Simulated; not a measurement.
# SrO (Fm-3m): convergence with dr2 threshold

Aim: find how far dr2 threshold must go before the results for SrO settle, at PBEsol. This setting moves, with any that are tied to it; all else stays.

Program: an electronic-structure code. These are calculated values, not measurements. Logs are shortened: lines on timing, memory, paths and dates and some standing lists are left out, and cuts for length are marked.

## Step 1: Starting point

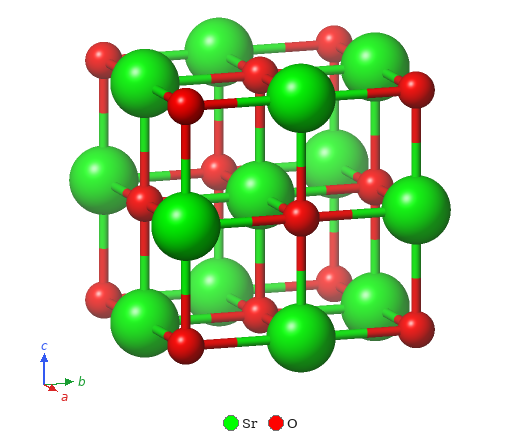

The structure, seen slightly off an axis (strontium green, oxygen red).

## Step 2: With dr2 threshold 0.001

input.yaml reads:

```yaml
crystal:
  lattice:
    - [0.0, 2.5663, 2.5663]
    - [2.5663, 0.0, 2.5663]
    - [2.5663, 2.5663, 0.0]
  atoms:
    - { symbol: Sr, position: [0.5, 0.5, 0.5] }
    - { symbol: O, position: [0.0, 0.0, 0.0] }
kpoints:
  mp_grid: { grid: [9, 9, 9] }
scf:
  occupations: { method: fermi_dirac, width: 0.05 }
  convergence: { dr2_threshold: 0.001 }
hamiltonian:
  xc: pbesol
  pseudopotentials: { kind: all_electron, lapw: { basis_error: 0.001 } }
output:
  forces: true
  stress: true
  eigenvalues: true
```

Potentials or basis: all-electron LAPW, scalar-relativistic.

Started as:

```console
$ dft run input.yaml --threads 1 --pin off --max-ram 3072MiB --backend cpu --events-out ev --progress --plain --runs-dir out
```

It took 4.1 s on 1 thread of Arm Neoverse V2, shared host; peak memory 0.26 GiB.

What came out:

| Property | Result |
| --- | --- |
| Free energy | -88511.9678 eV |
| Pressure | -0.5 GPa |
| Band gap on the k mesh | 3.25 eV, indirect (least direct gap 3.34 eV) |

## Step 3: With dr2 threshold 0.0001

input.yaml: that of step 2 with these lines changed.

```diff
@@ -12,3 +12,3 @@
   occupations: { method: fermi_dirac, width: 0.05 }
-  convergence: { dr2_threshold: 0.001 }
+  convergence: { dr2_threshold: 0.0001 }
 hamiltonian:
```

Potentials or basis: all-electron LAPW, scalar-relativistic.

Started as:

```console
$ dft run input.yaml --threads 1 --pin off --max-ram 3072MiB --backend cpu --events-out ev --progress --plain --runs-dir out
```

Run time: 4 s. Hardware: 1 thread of Arm Neoverse V2, shared host; peak memory 0.26 GiB.

What came out:

```
Free energy            : -88511.9678 eV
Pressure               : -0.5 GPa
Band gap on the k mesh : 3.25 eV, indirect (least direct gap 3.34 eV)
```

## Step 4: With dr2 threshold 1e-05

input.yaml: that of step 3 with these lines changed.

```diff
@@ -12,3 +12,3 @@
   occupations: { method: fermi_dirac, width: 0.05 }
-  convergence: { dr2_threshold: 0.0001 }
+  convergence: { dr2_threshold: 1.0e-05 }
 hamiltonian:
```

Started as:

```console
$ dft run input.yaml --threads 1 --pin off --max-ram 3072MiB --backend cpu --events-out ev --progress --plain --runs-dir out
```

It took 4 s on 1 thread of Arm Neoverse V2, shared host; peak memory 0.26 GiB.

What came out:

* Free energy: -88511.9678 eV
* Pressure: -0.5 GPa
* Band gap on the k mesh: 3.25 eV, indirect (least direct gap 3.34 eV)

## Step 5: With dr2 threshold 1e-06

input.yaml: that of step 4 with these lines changed.

```diff
@@ -12,3 +12,3 @@
   occupations: { method: fermi_dirac, width: 0.05 }
-  convergence: { dr2_threshold: 1.0e-05 }
+  convergence: { dr2_threshold: 1.0e-06 }
 hamiltonian:
```

Started as:

```console
$ dft run input.yaml --threads 1 --pin off --max-ram 3072MiB --backend cpu --events-out ev --progress --plain --runs-dir out
```

Run time: 4.3 s. Hardware: 1 thread of Arm Neoverse V2, shared host; peak memory 0.26 GiB.

What came out:

| Item | Value |
| --- | --- |
| Free energy | -88511.9678 eV |
| Pressure | -0.5 GPa |
| Band gap on the k mesh | 3.26 eV, indirect (least direct gap 3.34 eV) |

## Step 6: With dr2 threshold 1e-07

input.yaml: that of step 5 with these lines changed.

```diff
@@ -12,3 +12,3 @@
   occupations: { method: fermi_dirac, width: 0.05 }
-  convergence: { dr2_threshold: 1.0e-06 }
+  convergence: { dr2_threshold: 1.0e-07 }
 hamiltonian:
```

Potentials or basis: all-electron LAPW, scalar-relativistic.

Started as:

```console
$ dft run input.yaml --threads 1 --pin off --max-ram 3072MiB --backend cpu --events-out ev --progress --plain --runs-dir out
```

Run time: 4.3 s. Hardware: 1 thread of Arm Neoverse V2, shared host; peak memory 0.26 GiB.

What came out:

```
Free energy            : -88511.9678 eV
Pressure               : -0.5 GPa
Band gap on the k mesh : 3.26 eV, indirect (least direct gap 3.34 eV)
```

## Step 7: With dr2 threshold 1e-08

input.yaml: that of step 6 with these lines changed.

```diff
@@ -12,3 +12,3 @@
   occupations: { method: fermi_dirac, width: 0.05 }
-  convergence: { dr2_threshold: 1.0e-07 }
+  convergence: { dr2_threshold: 1.0e-08 }
 hamiltonian:
```

Started as:

```console
$ dft run input.yaml --threads 1 --pin off --max-ram 3072MiB --backend cpu --events-out ev --progress --plain --runs-dir out
```

Run time: 4.6 s. Hardware: 1 thread of Arm Neoverse V2, shared host; peak memory 0.26 GiB.

Results (log left out):

| Item | Value |
| --- | --- |
| Free energy | -88511.9678 eV |
| Pressure | -0.5 GPa |
| Band gap on the k mesh | 3.26 eV, indirect (least direct gap 3.34 eV) |

## Step 8: With dr2 threshold 1e-10

input.yaml: that of step 7 with these lines changed.

```diff
@@ -12,3 +12,3 @@
   occupations: { method: fermi_dirac, width: 0.05 }
-  convergence: { dr2_threshold: 1.0e-08 }
+  convergence: { dr2_threshold: 1.0e-10 }
 hamiltonian:
```

Potentials or basis: all-electron LAPW, scalar-relativistic.

Started as:

```console
$ dft run input.yaml --threads 1 --pin off --max-ram 3072MiB --backend cpu --events-out ev --progress --plain --runs-dir out
```

What it wrote:

```text
Warning: RAYON_NUM_THREADS=1 ignored (pool sized by the plan → 1); use --threads N
LAPW: plane waves up to 7.549 Å⁻¹, error target 1.0e-3 eV per atom; small_component_spin mean_spin; O in spheres of 1.241 Å, 6 of its electrons in bands, Dirac shells []; Sr in spheres of 1.325 Å, 28 of its electrons in bands, Dirac shells [] (how accurate: hamiltonian.pseudopotentials.lapw.basis_error, Limitations)
Engine: dft, aarch64-unknown-linux-gnu
Pseudopotentials: kind: all_electron
Pseudopotential: Sr, LAPW, valence charge 28, lapw/all_electron/scalar/gaussian/Sr, Koelling and Harmon's equation, gaussian nucleus
Pseudopotential: O, LAPW, valence charge 6, lapw/all_electron/scalar/gaussian/O, Koelling and Harmon's equation, gaussian nucleus
Functional definition: PBEsol
  exchange = pbesol_x
  correlation = pbesol_c
Crystal: 2 atoms, lattice volume = 33.803 Å³
Basis set: ecut = 217.13013161840024 eV, 259 PW (Γ), exchange–correlation at level 2
Bands: 21, of which v1, the nominal top of the filled ones, is band 17 counted from 1 (16 counted from 0)
Symmetry: 48 space group operations
Space group: Fm-3m (ITA 225), of the structure as read, at distance tolerance 3.2e-5 Å
k-points: 35 of 729
Non-local potential: Sr, projectors of the file, none
Non-local potential: O, projectors of the file, none
Initial density: superposition of atomic densities (chi_scale 0.1, normalization cell, long waves kept (reshape's long-wave potential 0.00 eV rms))
Initial wavefunctions: plane waves of lowest kinetic energy (no species holds an atomic orbital)
Functional: x = pbesol(κ = 0.804, μ = 0.12345679012345678), c = pbesol(β = 0.046)
iter 1 solved again at ethr=7.42e-3 eV; its pass at ethr=1.00e-1 eV (dr2=2.52e0 eV) is discarded
SCF iter   1: F=—  HF=-88513.950937 eV  |F-HF|=—  |Δ(HF+E_count)|=         —  Δρ=6.98e-2  dr2=2.52e0  ethr=7.42e-3  ⟨swp⟩=2.0  Hψ=4552  notcnv=0
preconditioner: auto → none  [insulator: Δε(μ)=6.265 eV  Ē_g=17.221 eV  σ=0.050 eV  W_gap=1.00  n_scr=14 (ndim 8)  ℏωp=23.9 eV  f_vac=0.000  D(μ)=0.00/eV (n_scr^D=0)  ε∞_Penn≈2.9]
SCF iter   2: F=—  HF=-88513.352564 eV  |F-HF|=—  |Δ(HF+E_count)|=   5.98e-1  Δρ=3.86e-2  dr2=7.17e-1  ethr=7.41e-3  ⟨swp⟩=3.0  Hψ=2324  notcnv=0
SCF iter   3: F=—  HF=-88512.004607 eV  |F-HF|=—  |Δ(HF+E_count)|=    1.35e0  Δρ=1.82e-2  dr2=1.73e-1  ethr=2.11e-3  ⟨swp⟩=3.0  Hψ=2313  notcnv=0
SCF iter   4: F=—  HF=-88512.039112 eV  |F-HF|=—  |Δ(HF+E_count)|=         —  Δρ=1.57e-2  dr2=1.32e-1  ethr=5.08e-4  ⟨swp⟩=3.0  Hψ=2407  notcnv=0
the basis was enlarged: its passes take 33.2 KiB over the memory plan, 1 of 1 planned eigensolver slots
SCF iter   5: F=—  HF=-88511.975672 eV  |F-HF|=—  |Δ(HF+E_count)|=   6.34e-2  Δρ=5.19e-3  dr2=1.45e-2  ethr=3.90e-4  ⟨swp⟩=2.0  Hψ=2106  notcnv=0
iter 6 solved again at ethr=1.35e-7 eV; its pass at ethr=4.27e-5 eV (dr2=4.59e-5 eV) is discarded
SCF iter   6: F=—  HF=-88511.967829 eV  |F-HF|=—  |Δ(HF+E_count)|=   7.84e-3  Δρ=2.88e-4  dr2=4.59e-5  ethr=1.35e-7  ⟨swp⟩=2.7  Hψ=3656  notcnv=0
SCF iter   7: F=—  HF=-88511.967780 eV  |F-HF|=—  |Δ(HF+E_count)|=   4.82e-5  Δρ=7.72e-5  dr2=3.22e-6  ethr=1.35e-7  ⟨swp⟩=2.0  Hψ=2100  notcnv=0
SCF iter   8: F=—  HF=-88511.967809 eV  |F-HF|=—  |Δ(HF+E_count)|=   2.85e-5  Δρ=6.42e-6  dr2=2.02e-8  ethr=9.48e-9  ⟨swp⟩=2.1  Hψ=2102  notcnv=0
SCF iter   9: F=-88511.967809 eV  HF=-88511.967809 eV  |F-HF|=1.16e-10  |Δ(HF+E_count)|=   1.64e-9  Δρ=2.91e-7  dr2=1.45e-11  ethr=5.94e-11  ⟨swp⟩=2.9  Hψ=2197  notcnv=0
SCF 1 converged in 9 iterations: F = -88511.967809 eV  dr2 = 1.45e-11
SCF converged after 9 iterations
Free energy (F): -88511.967809 eV
Harris-Foulkes:  -88511.967809 eV  (|F-HF|=1.16e-10)
Internal energy: -88511.967809 eV  (E = F + TS)
E sigma→0 (E₀):  -88511.967809 eV
Fermi energy:    10.950881 eV
--- Per-component energies (eV) ---
  E_band       = -3184.100168
  E_kinetic    = 91064.876788
  E_xc         = -3038.540472
  E_electrostatic = -176538.304124  (all electrons and nuclei)
  E_smearing   = -0.000000  (= −TS)
  E_closure    = 0.000000  (closes the sum)
  E_atoms      = -88499.320332  (free atoms, spherical and without spin; not in F)
  Σ components = -88511.967809   (vs F -88511.967809, Δ=0.00e0)
  Basis errors (estimates in eV, not in F): energy 4.2e-4 per atom: plane waves 3.8e-4 (2.0e-4 summed), levels above the bands 3.8e-61, relativity 1.4e-8, radial functions 4.0e-5, core shells 2.9e-8; eigenvalues (radial functions only) 2.0e-5; not estimated: angular momenta, meshes, grids; target (lapw.basis_error) 1.0e-3; muffin-tin radii O 1.241 Å, Sr 1.325 Å
--- Forces (eV/Å), atoms counted from 1 ---
  atom   1  Sr     0.00000000     0.00000000     0.00000000
  atom   2  O     -0.00000000    -0.00000000     0.00000000
  max |Σ_I F_I| component: 1.64e-31 eV/Å
--- Stress (GPa, compression-positive) ---
       -0.548806       0.000000      -0.000000
        0.000000      -0.548806       0.000000
       -0.000000       0.000000      -0.548806
  P = ⅓ Tr σ = -0.5488 GPa (-5.488 kbar)
--- Band table (eV; the first three rows and the last of 35) ---
  k-point 0: bands = ["-314.7586", "-237.3599", "-237.3599", "-237.3599", "-109.5614", "-109.5614", "-109.5614", "-109.5568", "-109.5568", "-22.8454", "-5.6754", "-4.4924", "-4.4924", "-4.4924", "9.3005", "9.3005", "9.3005", "13.1902", "15.5225", "15.5225", "15.5225"]
  k-point 1: bands = ["-314.7586", "-237.3599", "-237.3599", "-237.3599", "-109.5614", "-109.5614", "-109.5614", "-109.5568", "-109.5568", "-22.8287", "-5.9716", "-4.5026", "-4.5026", "-4.2377", "8.9207", "9.1421", "9.1421", "13.7656", "15.3726", "15.7668", "15.7668"]
  k-point 2: bands = ["-314.7586", "-237.3599", "-237.3599", "-237.3599", "-109.5614", "-109.5614", "-109.5614", "-109.5568", "-109.5568", "-22.7859", "-6.4858", "-4.5280", "-4.5280", "-3.8291", "8.1807", "8.7775", "8.7775", "15.0403", "15.2801", "16.4492", "16.4492"]
  k-point 34: bands = ["-314.7586", "-237.3599", "-237.3599", "-237.3599", "-109.5614", "-109.5614", "-109.5614", "-109.5568", "-109.5568", "-22.6589", "-6.4192", "-5.1409", "-5.1318", "-3.9268", "8.1530", "8.7768", "8.9016", "14.8249", "15.8493", "18.0411", "20.2814"]
```

Wall time 4.6 s (1 thread of Arm Neoverse V2, shared host); peak memory 0.26 GiB.

Results:

| Property | Result |
| --- | --- |
| Free energy | -88511.9678 eV |
| Pressure | -0.5 GPa |
| Band gap on the k mesh | 3.26 eV, indirect (least direct gap 3.34 eV) |

## Step 9: The series at a glance

```tsv
dr2 threshold	energy less the tightest run, at zero smearing (meV/atom)	SCF cycles	CPU time (s)	peak memory (GiB)
0.001	0.00	7	4.1	0.26
0.0001	0.00	7	4	0.26
1e-05	0.00	7	4	0.26
1e-06	0.00	8	4.3	0.26
1e-07	0.00	8	4.3	0.26
1e-08	0.00	9	4.6	0.26
1e-10	0.00	9	4.6	0.26
```

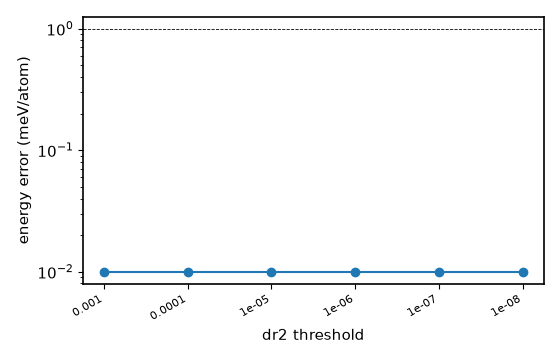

Size of the energy error against the tightest run, which is left out; errors under 0.01 meV/atom are drawn at 0.01, and the dashed line marks 1 meV/atom.

Against the tightest run, the energy stays within 1 meV/atom from 0.001 on. The tightest run that finished is the yardstick and may itself not be fully converged.

Caveats: an odd mesh through Γ misses points on the zone boundary, where band edges often lie.
